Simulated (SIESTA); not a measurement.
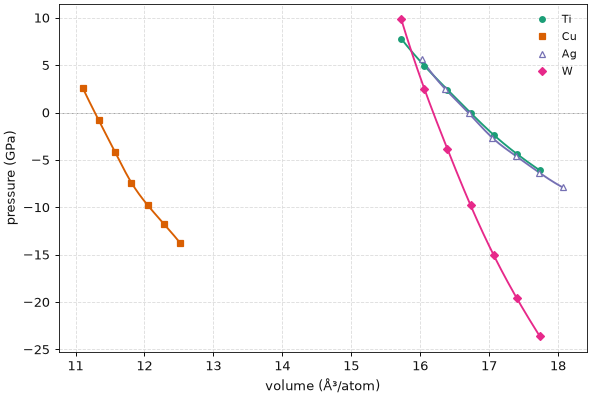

Figure. Pressure against volume, with one curve for each element, for Ag, Cu, Ti and W (all in space group Fm-3m (No. 225)).

Settings that differ: Ti: k mesh 11×11×11; Cu: k mesh 13×13×13; Ag: k mesh 11×11×11; W: k mesh 11×11×11.

The fitted equilibrium volumes, smallest first, are Cu 11.279, W 16.188, Ag 16.673, Ti 16.721 Å³/atom. The fitted bulk moduli, smallest first, are Ti 115.5, Ag 126.9, Cu 176.8, W 318.0 GPa. For Ti, the pressure falls from 7.78 GPa at volume 15.73 Å³/atom to −6.10 GPa at 17.73 Å³/atom, and changes sign near 16.73 Å³/atom. For Cu, the pressure falls from 2.64 GPa at volume 11.10 Å³/atom to −13.77 GPa at 12.52 Å³/atom, and changes sign near 11.28 Å³/atom. For Ag, the pressure falls from 5.60 GPa at volume 16.03 Å³/atom to −7.91 GPa at 18.07 Å³/atom, and changes sign near 16.70 Å³/atom.

Method: DFT in numerical atomic orbitals with pseudopotentials, no spin polarisation; energies at scaled volumes of the given cell, shape and fractions fixed, counted from the fit's minimum, third-order Birch-Murnaghan fit (SIESTA 5.4.2). Level: PBEsol.

- occupations: Fermi–Dirac
- smearing width: 0.05 eV
- potentials: PseudoDojo 0.4 standard, converted to PSML, two zetas on semicore shells

Keep in mind: mulliken charges of long orbitals; short basis over semicore shells (Cu, Ag, W).

Time and hardware: 4 timed runs behind this (PBEsol equation of state) needed 2.5 to 4 min of wall time each, on one thread of various Arm Neoverse and Intel Xeon processors. The hosts were shared, so the times are rough.
